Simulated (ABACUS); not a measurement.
# Band-structure run, with input and output: MoS2 (part 2 of 3)

Continued. System: MoS2 (P-3m1, 3 atoms in the cell). Method: Kohn-Sham DFT of a periodic cell, PBE, spin-orbit coupling, PseudoDojo NC FR 0.4 PBE standard, no spin polarisation (ABACUS 3.10.1); cutoff 1360.57 eV, 6×6×3 k-mesh, fermi-dirac of 0.05 eV. The structure derives from a Materials Project entry.

Geometry of the input (Å; fractional positions):
```
3.2275  0.0000  0.0000
-1.6137  2.7951  0.0000
0.0000  0.0000  6.3125
Mo 0.0000  0.0000  0.5000
S  0.6667  0.3333  0.7447
S  0.3333  0.6667  0.2553
```

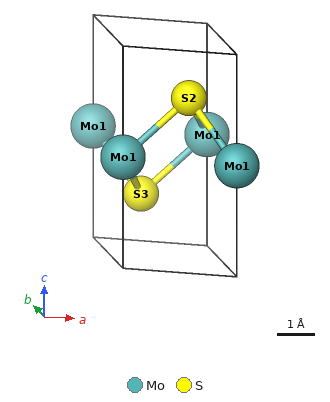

**Figure 1.** The input geometry (ball-and-stick view of the cell of the calculation, seen slightly off an axis; atoms are numbered from 1 in the order of the input).

### Output, continued
```
 -------------------------------------------

 SETUP SEARCHING RADIUS FOR PROGRAM TO SEARCH ADJACENT ATOMS
                  longest orb rcut (Bohr) = 7
   longest nonlocal projector rcut (Bohr) = 1.66
                     search radius (Bohr) = 17.3
              searching radius is (Bohr)) = 17.3
         searching radius unit is (Bohr)) = 1.89
                         PeriodicBoundary = 1
                        Radius(unit:lat0) = 9.17
                                   glayer = [ 5, 5, 3 ]
                             glayer_minus = [ 4, 4, 2 ]

Find the coordinate range of the input atom(unit:lat0).
                                  min_tau = [ -19.4, -11.2, -11 ]
                                  max_tau = [ 21, 13, 17.3 ]
                                BoxNumber = [ 9, 9, 5 ]

 SETUP EXTENDED REAL SPACE GRID FOR GRID INTEGRATION
                          real space grid = [ 40, 40, 75 ]
                 big cell numbers in grid = [ 8, 8, 15 ]
             meshcell numbers in big cell = [ 5, 5, 5 ]
                        extended fft grid = [ 11, 11, 9 ]
                dimension of extened grid = [ 31, 31, 34 ]
                            UnitCellTotal = 75
              Atom number in sub-FFT-grid = 3
    Local orbitals number in sub-FFT-grid = 104
                                ParaV.nnr = 85176
                                 init_chg = atomic

 LCAO ALGORITHM --------------- ION=   1  ELEC=   1--------------------------------
total magnetism (Bohr mag/cell)	-3.02022e-16	-3.84454e-17	-6.70927e-16
       absolute magnetism (Bohr mag/cell) = 4.03457e-15

 Density error is 0.106860359712
----------------------------------------------------------
     Energy           Rydberg                 eV
----------------------------------------------------------
 E_KohnSham     -184.6563526274      -2512.3785676294
 E_Harris       -192.0485754431      -2612.9549188093
 E_Fermi        0.7870463773         10.7083153216
----------------------------------------------------------

 LCAO ALGORITHM --------------- ION=   1  ELEC=   2--------------------------------
total magnetism (Bohr mag/cell)	3.49571e-16	7.17599e-16	1.16506e-15
       absolute magnetism (Bohr mag/cell) = 3.54088e-15

 Density error is 0.0701373750241
----------------------------------------------------------
     Energy           Rydberg                 eV
----------------------------------------------------------
 E_KohnSham     -184.7427904053      -2513.5546139322
 E_Harris       -178.1033724303      -2423.2206980679
 E_Fermi        0.7278149298         9.9024301342
----------------------------------------------------------

 LCAO ALGORITHM --------------- ION=   1  ELEC=   3--------------------------------
total magnetism (Bohr mag/cell)	-2.79844e-16	-1.04241e-16	-1.76043e-15
       absolute magnetism (Bohr mag/cell) = 3.06804e-15

 Density error is 0.0319416689821
----------------------------------------------------------
     Energy           Rydberg                 eV
----------------------------------------------------------
 E_KohnSham     -184.7880241127      -2514.1700500939
 E_Harris       -186.2248237917      -2533.7187126127
 E_Fermi        0.7506933240         10.2137066565
----------------------------------------------------------

 LCAO ALGORITHM --------------- ION=   1  ELEC=   4--------------------------------
total magnetism (Bohr mag/cell)	5.30826e-16	-3.53988e-16	2.13425e-16
       absolute magnetism (Bohr mag/cell) = 2.6789e-15

 Density error is 0.0117404509698
----------------------------------------------------------
     Energy           Rydberg                 eV
----------------------------------------------------------
 E_KohnSham     -184.7929350860      -2514.2368673143
 E_Harris       -183.7820058532      -2500.4824694732
 E_Fermi        0.7416959409         10.0912909792
----------------------------------------------------------

 LCAO ALGORITHM --------------- ION=   1  ELEC=   5--------------------------------
total magnetism (Bohr mag/cell)	3.90856e-16	4.67132e-17	-1.98898e-15
       absolute magnetism (Bohr mag/cell) = 1.07211e-14

 Density error is 0.00523272356701
----------------------------------------------------------
     Energy           Rydberg                 eV
----------------------------------------------------------
 E_KohnSham     -184.7946243897      -2514.2598514697
 E_Harris       -185.1969407553      -2519.7336464405
 E_Fermi        0.7471491221         10.1654853168
----------------------------------------------------------

 LCAO ALGORITHM --------------- ION=   1  ELEC=   6--------------------------------
total magnetism (Bohr mag/cell)	6.99616e-16	5.36137e-16	5.39562e-16
       absolute magnetism (Bohr mag/cell) = 2.82476e-15

 Density error is 0.000516377960387
----------------------------------------------------------
     Energy           Rydberg                 eV
----------------------------------------------------------
 E_KohnSham     -184.7948273316      -2514.2626126353
 E_Harris       -184.7405453169      -2513.5240679364
 E_Fermi        0.7456134262         10.1445911012
----------------------------------------------------------

 LCAO ALGORITHM --------------- ION=   1  ELEC=   7--------------------------------
total magnetism (Bohr mag/cell)	-4.2152e-16	6.23483e-16	-6.49077e-16
       absolute magnetism (Bohr mag/cell) = 2.52076e-15

 Density error is 0.00011499539641
----------------------------------------------------------
     Energy           Rydberg                 eV
----------------------------------------------------------
 E_KohnSham     -184.7948294874      -2514.2626419667
 E_Harris       -184.7926789336      -2514.2333821817
 E_Fermi        0.7459995352         10.1498443842
----------------------------------------------------------

 LCAO ALGORITHM --------------- ION=   1  ELEC=   8--------------------------------
total magnetism (Bohr mag/cell)	-1.04106e-15	6.47297e-16	8.51602e-17
       absolute magnetism (Bohr mag/cell) = 3.52481e-15

 Density error is 0.000160040673632
----------------------------------------------------------
     Energy           Rydberg                 eV
----------------------------------------------------------
 E_KohnSham     -184.7948294076      -2514.2626408816
 E_Harris       -184.8048338304      -2514.3987580373
 E_Fermi        0.7460722192         10.1508333000
----------------------------------------------------------

 LCAO ALGORITHM --------------- ION=   1  ELEC=   9--------------------------------
total magnetism (Bohr mag/cell)	1.50461e-16	-8.45088e-17	6.38815e-16
       absolute magnetism (Bohr mag/cell) = 2.29667e-15

 Density error is 1.90652033704e-05
----------------------------------------------------------
     Energy           Rydberg                 eV
----------------------------------------------------------
 E_KohnSham     -184.7948295678      -2514.2626430606
 E_Harris       -184.7930217008      -2514.2380457691
 E_Fermi        0.7460547744         10.1505959518
----------------------------------------------------------

 LCAO ALGORITHM --------------- ION=   1  ELEC=  10--------------------------------
total magnetism (Bohr mag/cell)	-1.07408e-16	2.84718e-16	-1.25611e-15
       absolute magnetism (Bohr mag/cell) = 2.48894e-15

 Density error is 3.67719111889e-06
----------------------------------------------------------
     Energy           Rydberg                 eV
----------------------------------------------------------
 E_KohnSham     -184.7948295694      -2514.2626430825
 E_Harris       -184.7944616237      -2514.2576369252
 E_Fermi        0.7460621999         10.1506969815
----------------------------------------------------------

 LCAO ALGORITHM --------------- ION=   1  ELEC=  11--------------------------------
total magnetism (Bohr mag/cell)	-7.02991e-16	2.448e-16	-1.41023e-15
       absolute magnetism (Bohr mag/cell) = 5.17546e-15

 Density error is 6.23149097946e-07
----------------------------------------------------------
     Energy           Rydberg                 eV
----------------------------------------------------------
 E_KohnSham     -184.7948295694      -2514.2626430822
 E_Harris       -184.7947794862      -2514.2619616653
 E_Fermi        0.7460640937         10.1507227476
----------------------------------------------------------

 LCAO ALGORITHM --------------- ION=   1  ELEC=  12--------------------------------
total magnetism (Bohr mag/cell)	3.26779e-16	7.3058e-16	-7.26017e-17
       absolute magnetism (Bohr mag/cell) = 2.52801e-15

 Density error is 1.86367102832e-07
----------------------------------------------------------
     Energy           Rydberg                 eV
----------------------------------------------------------
 E_KohnSham     -184.7948295694      -2514.2626430831
 E_Harris       -184.7948486925      -2514.2629032662
 E_Fermi        0.7460646231         10.1507299502
----------------------------------------------------------

 LCAO ALGORITHM --------------- ION=   1  ELEC=  13--------------------------------
total magnetism (Bohr mag/cell)	-6.46019e-17	2.78856e-16	1.9725e-15
       absolute magnetism (Bohr mag/cell) = 3.18332e-15

 Density error is 1.05147303932e-08
----------------------------------------------------------
     Energy           Rydberg                 eV
----------------------------------------------------------
 E_KohnSham     -184.7948295694      -2514.2626430834
 E_KS(sigma->0) -184.7947433720      -2514.2614703073
 E_Harris       -184.7948294991      -2514.2626421261
 E_band         -13.0511422185       -177.5698995806
 E_one_elec     -95.1108106677       -1294.0489664801
 E_Hartree      57.7989517282        786.3950819309
 E_xc           -33.3187209784       -453.3244553785
 E_Ewald        -114.1640772567      -1553.2819576036
 E_entropy(-TS) -0.0001723948        -0.0023455521
 E_descf        0.0000000000         0.0000000000
 E_exx          0.0000000000         0.0000000000
 E_Fermi        0.7460644831         10.1507280456
----------------------------------------------------------

 charge density convergence is achieved
 final etot is -2514.2626431 eV
 EFERMI = 10.150728046 eV
The vacuum level is 14.76699411 eV

 STATE ENERGY(eV) AND OCCUPATIONS    NSPIN == 4
 1/108 kpoint (Cartesian) = 0.0000 0.0000 0.0000 (1621 pws)
       1       -51.6052     0.00925926
       2       -51.6052     0.00925926
       3       -27.2864     0.00925926
       4       -27.2864     0.00925926
       5       -24.8279     0.00925926
       6       -24.8279     0.00925926
       7       -24.8252     0.00925926
       8       -24.8252     0.00925926
       9       -4.60451     0.00925926
      10       -4.60451     0.00925926
      11       -3.16518     0.00925926
      12       -3.16518     0.00925926
      13        3.57827     0.00925926
      14        3.57827     0.00925926
      15        6.15080     0.00925926
      16        6.15080     0.00925926
      17        6.18286     0.00925926
      18        6.18286     0.00925926
      19        8.37839     0.00925926
      20        8.37839     0.00925926
      21        9.14588     0.00925926
      22        9.14588     0.00925926
      23        9.28091     0.00925926
      24        9.28091     0.00925926
      25        9.31879     0.00925926
      26        9.31879     0.00925926
      27        9.86769     0.00922715
      28        9.86769     0.00922715
      29        9.95480     0.00907888
      30        9.95480     0.00907888
      31        13.4242    3.41647e-31
      32        13.4242    3.41647e-31
      33        13.4455    2.23277e-31
      34        13.4455    2.23277e-31
      35        16.4245    2.97567e-57
      36        16.4245    2.97567e-57
      37        16.7362    5.83564e-60
      38        16.7362    5.83564e-60
      39        19.7204    7.00303e-86
      40        19.7204    7.00303e-86
      41        19.7896    1.75447e-86
      42        19.7896    1.75447e-86
      43        20.7863        0.00000
      44        20.7863        0.00000
      45        23.1045        0.00000
      46        23.1045        0.00000
```
